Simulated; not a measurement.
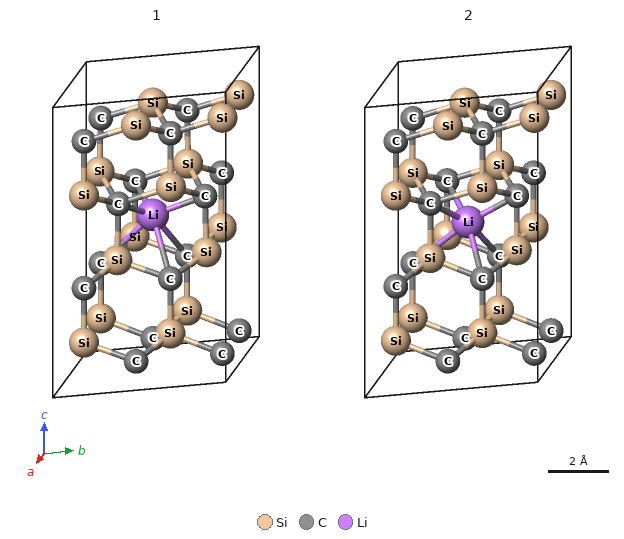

Two geometries of a defect cell of composition LiSi₁₆C₁₆ (cell charge +1), drawn at one scale. One is the start of a relaxation, the other its converged end. A ball-and-stick model of the cell of the calculation (origin shifted), seen slightly off an axis.

These are results of DFT PBE, scalar-relativistic, plane waves, PAW, not measurements. Set-up: plane-wave cutoff 420 eV; k-point mesh 2 × 2 × 2; occupations gaussian; smearing width 0.02 eV; no spin polarisation; atoms relaxed in a fixed cell; force threshold 0.02 eV/Å; at most 60 steps.

Q: Which one is relaxed?

A: Structure 1 is the relaxed one. Case: Li interstitial, charge +1, atoms relaxed. The largest move is that of the Li atom, 0.26 Å along [−2 −3 3]. By element the largest moves are Li 0.26 Å, Si 0.09 Å, C 0.06 Å. The cell doesn't change. Some distances before and after: Li–Si 1.901 → 2.208 Å, C–Li 2.299 → 2.520 Å, C–Li 2.122 → 1.938 Å, Li–Si 2.501 → 2.320 Å. Among the angles between lasting bonds that change: C–Li–C 171.5° → 157.5°, C–Li–C 95.0° → 106.3°, Si–C–Li 59.3° → 69.1°. Over 4 geometry steps the energy falls by 1.008 eV per cell of the calculation. Largest force component: 3.9 eV/Å at the start, 0.0025 eV/Å at the end. Cost: 21 s on 4 threads of Intel(R) Xeon(R) Platinum 8488C (Sapphire Rapids), on a shared host, peak memory 1.2 GiB.

Limits of the set-up: the periodic images lie only 6.2 Å apart, so the values are limited by the cell's size; the cell is charged, on a uniform background, and energies carry no finite-size correction.
